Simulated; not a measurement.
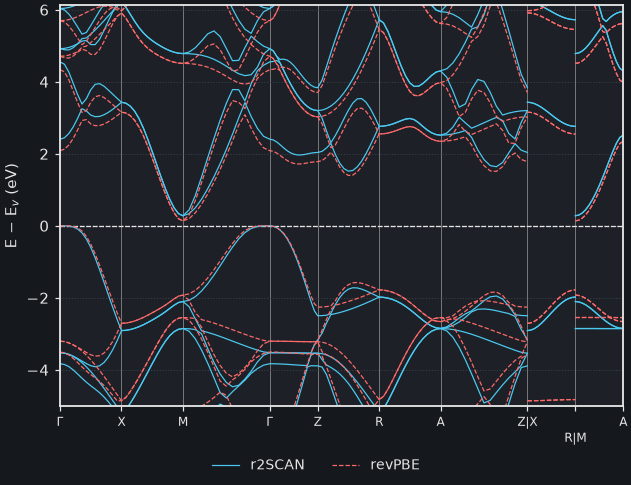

Band structures of SnO, space group P4/nmm, 4 atoms in the cell (a = 3.814 Å, c = 4.887 Å (tetragonal axes)), by two methods on the same cell. Each is counted from its own valence-band top.

Question: What changes from one method to the other?

Answer: r2SCAN gives a gap of 0.28 eV along the path and revPBE gives a gap of 0.14 eV along the path. Over the top 3 filled bands the two differ by 0.23 eV on average.

Settings. r2SCAN: built-in PAW, no spin polarisation, no spin-orbit coupling, 7×7×6 k mesh, 500 eV cutoff, Fermi-Dirac smearing of 0.05 eV. revPBE: built-in PAW, no spin polarisation, no spin-orbit coupling, 7×7×6 k mesh, 420 eV cutoff, Fermi-Dirac smearing of 0.05 eV.

The cell is at −0 GPa in r2SCAN and 5 GPa in revPBE. The PAW data sets were made with another functional. LDA, GGA and most meta-GGA functionals understate gaps. The usual form of SnO is litharge (tetragonal).

Wall times with 4 atoms in the input: revPBE band structure, 7.5 s; r2SCAN band structure, 12 s. They ran on 2 threads of Arm Neoverse V1. The times give a sense of scale, and aren't a controlled comparison. The hosts were shared with other jobs. The program was a development build.
